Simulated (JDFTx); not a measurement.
# Run report: Hf, geometry relaxation (part 1 of 3)

- system: Hf (P6₃/mmc, 2 atoms in the cell)
- method: Kohn-Sham DFT of a periodic cell, RPBE, SG15-PBE-1.2, no spin polarisation (JDFTx 1.7.0 (patched build))

The structure derives from an entry of the Crystallography Open Database.

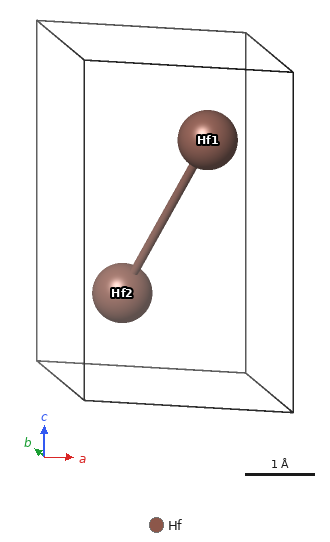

Fig. 1: The starting structure (ball-and-stick view of the cell of the calculation, seen slightly off an axis; atoms are numbered from 1 in the order of the input). An atom can appear more than once, as a periodic image. Near neighbours in the periodic cell (some may lie outside the picture): Hf has 12 Hf at 3.13 to 3.20 Å.

Key numbers

| quantity | value |
| --- | --- |
| outcome | converged |
| space group (tolerance 0.01 Å) | P6₃/mmc (194) |
| electrons treated | 52 |
| free energy | −12180.5665 eV |
| Fermi energy | 23.415 eV |
| gap on the k-point mesh | none (metallic) |
| pressure | 0.00 GPa |
| final volume | 46.54 Å³ |
| largest force (length of the vector) at the end | under 0.001 eV/Å |
| final cell | a = 3.123 Å, b = 3.123 Å, c = 5.508 Å, α = 90.00°, β = 90.00°, γ = 120.00° |
| hardware | 1 thread of Intel Xeon @ 2.50GHz (Skylake/Cascade Lake), 32 GiB of memory available, shared host |

Notes

Settings noted for this run: functional set to RPBE. The settings depart from the standard set-up of this series, which can bear on the numbers. Points of doubt noted for this run: coarse mesh. Spin–orbit coupling is left out, which matters for Hf.

Input
```
include Hf.lattice
coords-type Lattice
include Hf.ionpos

ion-species pseudo/Hf.upf
elec-cutoff 40 320
elec-ex-corr gga-x-rpbe gga-c-pbe
kpoint-folding 2 2 1
elec-smearing Fermi 0.0018374661
elec-n-bands 34
electronic-SCF nIterations 100 energyDiffThreshold 1e-09
electronic-minimize nIterations 30 energyDiffThreshold 1e-7
forces-output-coords Cartesian
lattice-minimize nIterations 40 energyDiffThreshold 1e-6

dump-name run.$VAR
dump End Ecomponents EigStats BandEigs Kpoints Forces Stress
```

File Hf.lattice
```
lattice \
    6.0408875026    -3.0204437513     0.0000000000 \
    0.0000000000     5.2315620387     0.0000000000 \
    0.0000000000     0.0000000000     9.5578567931
```

File Hf.ionpos
```
ion Hf     0.6666666667     0.3333333333     0.7500000000 1
ion Hf     0.3333333333     0.6666666667     0.2500000000 1
```

Launched with:
```bash
jdftx -c 1 -i Hf.in -o Hf.out
```

Output
```
*************** JDFTx 1.7.0 (patched build) ***************

Input parsed successfully to the following command list (including defaults):
[... the input with its defaults ...]

---------- Setting up symmetries ----------

Found 24 point-group symmetries of the bravais lattice
Found 24 space-group symmetries with basis
Applied RMS atom displacement 3.48771e-10 bohrs to make symmetries exact.

---------- Initializing the Grid ----------
R =
[      6.04089     -3.02044            0  ]
[            0      5.23156            0  ]
[            0            0      9.55786  ]
unit cell volume = 302.06
G =
[    1.04011   0.600508         -0  ]
[          0    1.20102          0  ]
[          0         -0   0.657384  ]
Minimum fftbox size, Smin = [  52  52  80  ]
Chosen fftbox size, S = [  54  54  80  ]

---------- Initializing tighter grid for wavefunction operations ----------
R =
[      6.04089     -3.02044            0  ]
[            0      5.23156            0  ]
[            0            0      9.55786  ]
unit cell volume = 302.06
G =
[    1.04011   0.600508         -0  ]
[          0    1.20102          0  ]
[          0         -0   0.657384  ]
Minimum fftbox size, Smin = [  36  36  56  ]
Chosen fftbox size, S = [  36  36  56  ]

---------- Exchange Correlation functional ----------
Initialized LibXC exchange functional 'Hammer, Hansen, and Norskov'
Initialized LibXC correlation functional 'Perdew, Burke & Ernzerhof'

---------- Setting up pseudopotentials ----------
Width of ionic core gaussian charges (only for fluid interactions / plotting) set to 0

Reading pseudopotential file 'pseudo/Hf.upf':
  'Hf' pseudopotential, 'PBE' functional
  Generated using ONCVPSP code by D. R. Hamann
  26 valence electrons, 0 orbitals, 8 projectors, 602 radial grid points, with lMax = 3
  Core radius for overlap checks: 2.66 bohrs.

Initialized 1 species with 2 total atoms.

Folded 1 k-points by 2x2x1 to 4 k-points.

---------- Setting up k-points, bands, fillings ----------
Reduced to 2 k-points under symmetry.
Computing the number of bands and number of electrons
Calculating initial fillings.
nElectrons:  52.000000   nBands: 34   nStates: 2

----- Setting up reduced wavefunction bases (one per k-point) -----
average nbasis = 3660.750 , ideal nbasis = 3649.864

---------- Setting up ewald sum ----------
Optimum gaussian width for ewald sums = 2.384712 bohr.
Real space sum over 1521 unit cells with max indices [  6  6  4  ]
Reciprocal space sum over 2057 terms with max indices [  5  5  8  ]

---------- Allocating electronic variables ----------
Initializing wave functions:  (No orbitals for LCAO)  bandwidth-limited random numbers

--------- Lattice Minimization ---------

Setting the auxilliary hamiltonian equal to the subspace hamiltonian.

-------- Electronic minimization -----------
Will mix electronic density at each iteration.
	FillingsUpdate:  mu: +2.306173000  nElectrons: 52.000000
	FillingsUpdate:  mu: -1.231822146  nElectrons: 52.000000
SCF: Cycle:  0   F: -416.345523563719780   dF: -1.017e+02   |Residual|: 6.197e+00   |deigs|: 3.456e+00
	FillingsUpdate:  mu: -1.077052505  nElectrons: 52.000000
SCF: Cycle:  1   F: -428.107392464474458   dF: -1.176e+01   |Residual|: 5.296e+00   |deigs|: 9.317e-01
	FillingsUpdate:  mu: +1.069561374  nElectrons: 52.000000
SCF: Cycle:  2   F: -440.047710927212449   dF: -1.194e+01   |Residual|: 2.933e+00   |deigs|: 2.755e+00
	FillingsUpdate:  mu: +0.942488869  nElectrons: 52.000000
SCF: Cycle:  3   F: -445.961503171089419   dF: -5.914e+00   |Residual|: 1.122e+00   |deigs|: 3.190e-01
	FillingsUpdate:  mu: +0.927872924  nElectrons: 52.000000
SCF: Cycle:  4   F: -447.048159473409328   dF: -1.087e+00   |Residual|: 4.132e-01   |deigs|: 8.712e-02
	FillingsUpdate:  mu: +0.922744997  nElectrons: 52.000000
SCF: Cycle:  5   F: -447.568754373227080   dF: -5.206e-01   |Residual|: 1.210e-01   |deigs|: 4.550e-02
	FillingsUpdate:  mu: +0.905844246  nElectrons: 52.000000
SCF: Cycle:  6   F: -447.591697357959902   dF: -2.294e-02   |Residual|: 1.739e-01   |deigs|: 5.076e-02
	FillingsUpdate:  mu: +0.916131321  nElectrons: 52.000000
SCF: Cycle:  7   F: -447.616202896781317   dF: -2.451e-02   |Residual|: 7.662e-02   |deigs|: 3.204e-02
	FillingsUpdate:  mu: +0.913959274  nElectrons: 52.000000
SCF: Cycle:  8   F: -447.616309761912248   dF: -1.069e-04   |Residual|: 4.809e-02   |deigs|: 5.075e-03
	FillingsUpdate:  mu: +0.919277022  nElectrons: 52.000000
SCF: Cycle:  9   F: -447.618246549423475   dF: -1.937e-03   |Residual|: 2.640e-02   |deigs|: 1.683e-02
	FillingsUpdate:  mu: +0.917678828  nElectrons: 52.000000
SCF: Cycle: 10   F: -447.618604963051723   dF: -3.584e-04   |Residual|: 7.864e-03   |deigs|: 6.404e-03
	FillingsUpdate:  mu: +0.917684347  nElectrons: 52.000000
SCF: Cycle: 11   F: -447.618607129604413   dF: -2.167e-06   |Residual|: 5.361e-03   |deigs|: 2.685e-04
	FillingsUpdate:  mu: +0.917636146  nElectrons: 52.000000
SCF: Cycle: 12   F: -447.618605861592698   dF: +1.268e-06   |Residual|: 2.506e-03   |deigs|: 2.997e-04
	FillingsUpdate:  mu: +0.917369921  nElectrons: 52.000000
SCF: Cycle: 13   F: -447.618610498390922   dF: -4.637e-06   |Residual|: 7.915e-04   |deigs|: 7.010e-04
	FillingsUpdate:  mu: +0.917360649  nElectrons: 52.000000
SCF: Cycle: 14   F: -447.618610827076338   dF: -3.287e-07   |Residual|: 2.414e-04   |deigs|: 7.173e-05
	FillingsUpdate:  mu: +0.917393977  nElectrons: 52.000000
SCF: Cycle: 15   F: -447.618610862669755   dF: -3.559e-08   |Residual|: 2.581e-04   |deigs|: 5.291e-05
	FillingsUpdate:  mu: +0.917375529  nElectrons: 52.000000
SCF: Cycle: 16   F: -447.618610889442323   dF: -2.677e-08   |Residual|: 6.928e-05   |deigs|: 4.216e-05
	FillingsUpdate:  mu: +0.917375837  nElectrons: 52.000000
SCF: Cycle: 17   F: -447.618610893543917   dF: -4.102e-09   |Residual|: 2.275e-05   |deigs|: 6.191e-06
	FillingsUpdate:  mu: +0.917376700  nElectrons: 52.000000
SCF: Cycle: 18   F: -447.618610894349445   dF: -8.055e-10   |Residual|: 6.759e-06   |deigs|: 4.382e-06
	FillingsUpdate:  mu: +0.917377080  nElectrons: 52.000000
SCF: Cycle: 19   F: -447.618610894573465   dF: -2.240e-10   |Residual|: 6.476e-06   |deigs|: 1.027e-06
SCF: Converged (|Delta E|<1.000000e-09 for 2 iters).

Setting wave functions to eigenvectors of Hamiltonian
# Lattice vectors:
R =
[      6.04089     -3.02044            0  ]
[            0      5.23156            0  ]
[            0            0      9.55786  ]
unit cell volume = 302.06

# Strain tensor in Cartesian coordinates:
[            0            0            0  ]
[            0            0            0  ]
[            0            0            0  ]

# Stress tensor in Cartesian coordinates [Eh/a0^3]:
[ -0.000213411            0            0  ]
[            0 -0.000213411            0  ]
[            0            0 -0.000206839  ]

# Ionic positions in lattice coordinates:
ion Hf   0.666666666666667   0.333333333333333   0.750000000000000 1
ion Hf   0.333333333333333   0.666666666666667   0.250000000000000 1

# Forces in Cartesian coordinates:
force Hf  -0.000000000000000  -0.000000000000000   0.000000000000000 1
force Hf   0.000000000000000  -0.000000000000000   0.000000000000000 1

# Energy components:
   Eewald =     -366.5642072897497883
       EH =      102.8539955127119043
     Eloc =     -249.0412501794808691
      Enl =      -86.1879885086901538
      Exc =      -38.5844547172372856
       KE =      189.9080717033010899
-------------------------------------
     Etot =     -447.6158334791451807
       TS =        0.0027774154282717
-------------------------------------
        F =     -447.6186108945734645

LatticeMinimize: Iter:   0  F: -447.618610894573465  |grad|_K:  1.647e-02

-------- Electronic minimization -----------
Will mix electronic density at each iteration.
	FillingsUpdate:  mu: +0.917377080  nElectrons: 52.000000
	FillingsUpdate:  mu: +0.911289617  nElectrons: 52.000000
SCF: Cycle:  0   F: -447.617883585344089   dF: -6.756e-04   |Residual|: 4.469e-02   |deigs|: 5.323e-05
	FillingsUpdate:  mu: +0.912845323  nElectrons: 52.000000
SCF: Cycle:  1   F: -447.618751753113315   dF: -8.682e-04   |Residual|: 1.499e-02   |deigs|: 6.043e-03
	FillingsUpdate:  mu: +0.913387612  nElectrons: 52.000000
SCF: Cycle:  2   F: -447.618865425233878   dF: -1.137e-04   |Residual|: 3.353e-03   |deigs|: 2.439e-03
	FillingsUpdate:  mu: +0.913130581  nElectrons: 52.000000
SCF: Cycle:  3   F: -447.618871647456217   dF: -6.222e-06   |Residual|: 9.799e-04   |deigs|: 9.122e-04
	FillingsUpdate:  mu: +0.913144485  nElectrons: 52.000000
SCF: Cycle:  4   F: -447.618872103976969   dF: -4.565e-07   |Residual|: 2.570e-04   |deigs|: 1.011e-04
	FillingsUpdate:  mu: +0.913155595  nElectrons: 52.000000
SCF: Cycle:  5   F: -447.618872157095723   dF: -5.312e-08   |Residual|: 3.719e-05   |deigs|: 4.165e-05
	FillingsUpdate:  mu: +0.913159211  nElectrons: 52.000000
SCF: Cycle:  6   F: -447.618872162793480   dF: -5.698e-09   |Residual|: 4.372e-05   |deigs|: 1.112e-05
	FillingsUpdate:  mu: +0.913157259  nElectrons: 52.000000
SCF: Cycle:  7   F: -447.618872164752361   dF: -1.959e-09   |Residual|: 2.775e-05   |deigs|: 6.475e-06
	FillingsUpdate:  mu: +0.913156383  nElectrons: 52.000000
SCF: Cycle:  8   F: -447.618872165388268   dF: -6.359e-10   |Residual|: 1.174e-05   |deigs|: 3.517e-06
	FillingsUpdate:  mu: +0.913156158  nElectrons: 52.000000
SCF: Cycle:  9   F: -447.618872165575965   dF: -1.877e-10   |Residual|: 5.871e-06   |deigs|: 1.012e-06
SCF: Converged (|Delta E|<1.000000e-09 for 2 iters).

Setting wave functions to eigenvectors of Hamiltonian
LatticeMinimize: 	Wolfe criterion not satisfied: alpha: 1  (E-E0)/|gdotd0|: -0.962974  gdotd/gdotd0: 0.9266 (taking cubic step)

-------- Electronic minimization -----------
Will mix electronic density at each iteration.
	FillingsUpdate:  mu: +0.913156158  nElectrons: 52.000000
	FillingsUpdate:  mu: +0.901009110  nElectrons: 52.000000
SCF: Cycle:  0   F: -447.615322878637926   dF: -2.625e-03   |Residual|: 8.914e-02   |deigs|: 2.110e-04
	FillingsUpdate:  mu: +0.904174947  nElectrons: 52.000000
SCF: Cycle:  1   F: -447.618861745534957   dF: -3.539e-03   |Residual|: 2.990e-02   |deigs|: 1.220e-02
	FillingsUpdate:  mu: +0.905243735  nElectrons: 52.000000
SCF: Cycle:  2   F: -447.619308481928670   dF: -4.467e-04   |Residual|: 6.479e-03   |deigs|: 4.806e-03
	FillingsUpdate:  mu: +0.904788804  nElectrons: 52.000000
SCF: Cycle:  3   F: -447.619331246826903   dF: -2.276e-05   |Residual|: 1.438e-03   |deigs|: 1.618e-03
	FillingsUpdate:  mu: +0.904748659  nElectrons: 52.000000
SCF: Cycle:  4   F: -447.619332122516937   dF: -8.757e-07   |Residual|: 8.052e-04   |deigs|: 4.592e-05
	FillingsUpdate:  mu: +0.904783572  nElectrons: 52.000000
SCF: Cycle:  5   F: -447.619332368989546   dF: -2.465e-07   |Residual|: 2.505e-04   |deigs|: 1.309e-04
	FillingsUpdate:  mu: +0.904802887  nElectrons: 52.000000
SCF: Cycle:  6   F: -447.619332408566891   dF: -3.958e-08   |Residual|: 1.385e-04   |deigs|: 6.999e-05
	FillingsUpdate:  mu: +0.904795009  nElectrons: 52.000000
SCF: Cycle:  7   F: -447.619332425123332   dF: -1.656e-08   |Residual|: 2.729e-05   |deigs|: 2.930e-05
	FillingsUpdate:  mu: +0.904795152  nElectrons: 52.000000
SCF: Cycle:  8   F: -447.619332427462041   dF: -2.339e-09   |Residual|: 2.458e-05   |deigs|: 1.953e-07
	FillingsUpdate:  mu: +0.904794827  nElectrons: 52.000000
SCF: Cycle:  9   F: -447.619332428977600   dF: -1.516e-09   |Residual|: 1.506e-05   |deigs|: 1.441e-06
	FillingsUpdate:  mu: +0.904794990  nElectrons: 52.000000
SCF: Cycle: 10   F: -447.619332429207077   dF: -2.295e-10   |Residual|: 1.688e-05   |deigs|: 5.316e-07
	FillingsUpdate:  mu: +0.904794816  nElectrons: 52.000000
SCF: Cycle: 11   F: -447.619332429383462   dF: -1.764e-10   |Residual|: 7.645e-06   |deigs|: 1.044e-06
SCF: Converged (|Delta E|<1.000000e-09 for 2 iters).

Setting wave functions to eigenvectors of Hamiltonian
# Lattice vectors:
R =
[      6.06686     -3.03343            0  ]
[            0      5.25406            0  ]
[            0            0      9.59769  ]
unit cell volume = 305.932

# Strain tensor in Cartesian coordinates:
[   0.00429982            0            0  ]
[            0   0.00429982            0  ]
[            0            0   0.00416728  ]

# Stress tensor in Cartesian coordinates [Eh/a0^3]:
[ -0.000134254            0            0  ]
[            0 -0.000134254            0  ]
[            0            0 -0.000216411  ]

# Ionic positions in lattice coordinates:
ion Hf   0.666666666666667   0.333333333333333   0.750000000000000 1
ion Hf   0.333333333333333   0.666666666666667   0.250000000000000 1

# Forces in Cartesian coordinates:
force Hf   0.000000000000000  -0.000000000000000   0.000000000000000 1
force Hf   0.000000000000000   0.000000000000000   0.000000000000000 1

# Energy components:
   Eewald =     -365.0104267592250835
       EH =      103.7058408669385869
     Eloc =     -251.4277474023904801
      Enl =      -86.2076396938546026
      Exc =      -38.5702524191023741
       KE =      189.8935777140364962
-------------------------------------
     Etot =     -447.6166476935974288
       TS =        0.0026847357860335
```
